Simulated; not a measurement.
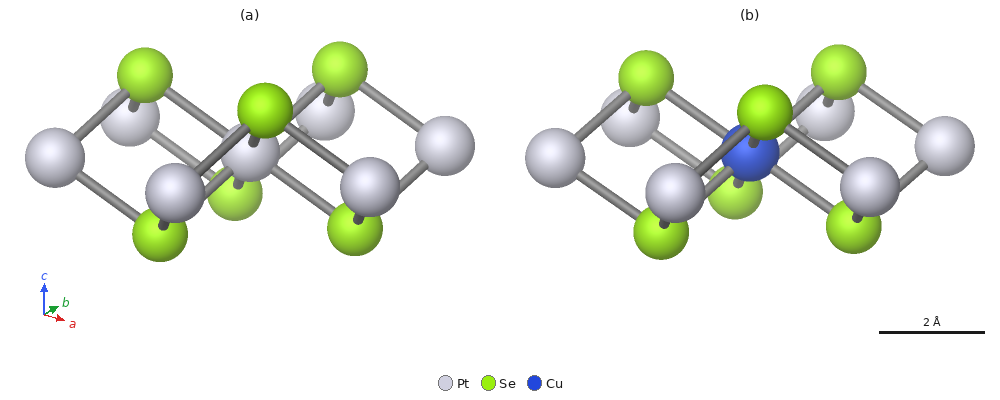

Left: perfect PtSe2. Right: the same region with one point defect, after relaxing the atoms in a supercell of 27 sites. A ball-and-stick model of the atoms within 3.8 Å of one point, seen slightly off an axis.

Level of theory: DFT PBE, scalar-relativistic, plane waves, PAW. Settings: plane-wave cutoff 420 eV; k-point mesh 2 × 2 × 2; occupations gaussian; smearing width 0.01 eV; mesh shifted by (0.5, 0.5, 0.5); collinear spin. The cell is small and the k-mesh coarse, so the numbers are rough. A uniform background neutralises the charged cell. The axes drawn are those of the host's conventional cell.

Question: What kind of defect was made?

Answer: A platinum atom is replaced by copper.

The charge state of the cell is +1.

Question: What does the relaxation do around it?

Answer: In the host the Pt atom has 6 Se at 2.53 Å; the Cu atom ends with 6 Se at 2.48 to 2.49 Å. Of the host's atoms, a selenium atom moves furthest from its site, by 0.05 Å. The cell ends without a net magnetic moment.

Wall time of the runs with 27 atoms in the input, where recorded: PBE single point, 9.4 s on 4 threads of Arm Neoverse V2; PBE relaxation, 5.2 min on 4 threads of virtual AMD Turin (Zen 5). The times give a sense of scale, and aren't a controlled comparison. The machines were shared with other jobs. The program was a development build.
